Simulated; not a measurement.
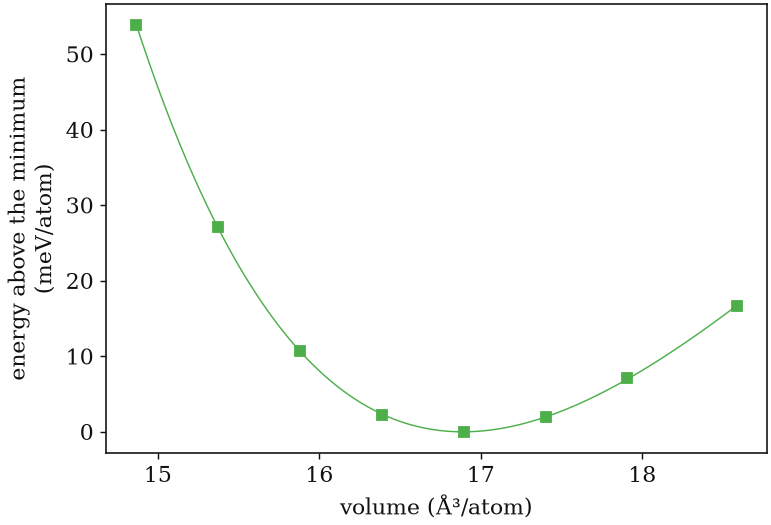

The picture above shows the energy above the minimum against volume for MoS₂, space group P-3m1 (No. 164).

Structure:
```yaml
crystal:
  lattice:
    - [3.17477, 0.00000, 0.00000]
    - [-1.58738, 2.74943, 0.00000]
    - [0.00000, 0.00000, 5.80658]
  atoms:
    - { symbol: Mo, position: [0.00000, 0.00000, 0.50000] }
    - { symbol: S, position: [0.33333, 0.66667, 0.22908] }
    - { symbol: S, position: [0.66667, 0.33333, 0.77092] }
```

Calculation: third-order Birch-Murnaghan fit to density functional energies at scaled volumes of the given relaxed cell, shape and atoms relaxed at each volume (as far as symmetry leaves them free); energies count from the fitted minimum; plane waves with PAW datasets, Γ-centred k mesh. Level: PBE with D3(BJ), no spin polarisation.

- wave cutoff: 420 eV
- k mesh: 18×18×8
- occupations: Gaussian
- smearing width: 0.1 eV

From this curve and the settings, what does the calculation give for the pressure at the same points?

The pressure falls from 10.28 GPa at volume 14.867 Å³/atom to −2.53 GPa at 18.584 Å³/atom, and changes sign near 16.89 Å³/atom.

| volume (Å³/atom) | pressure (GPa) |
| --- | --- |
| 14.867 | 10.28 |
| 15.374 | 6.66 |
| 15.881 | 3.80 |
| 16.388 | 1.59 |
| 16.895 | −0.01 |
| 17.402 | −1.27 |
| 17.908 | −1.97 |
| 18.584 | −2.53 |

Caveats: pressure derivative unusual.

Wall-clock times with 3 atoms in the input, where recorded: PBE+D3(BJ) cell relaxation, 14 s on one thread of Intel Xeon 6975P-C (Granite Rapids); PBE+D3(BJ) fixed-volume relaxation (7 runs), 32 to 49 s each on one thread of Intel Xeon Platinum 8488C (Sapphire Rapids). Each time covers all that its run computed. The hosts were shared, and the program was a development build.
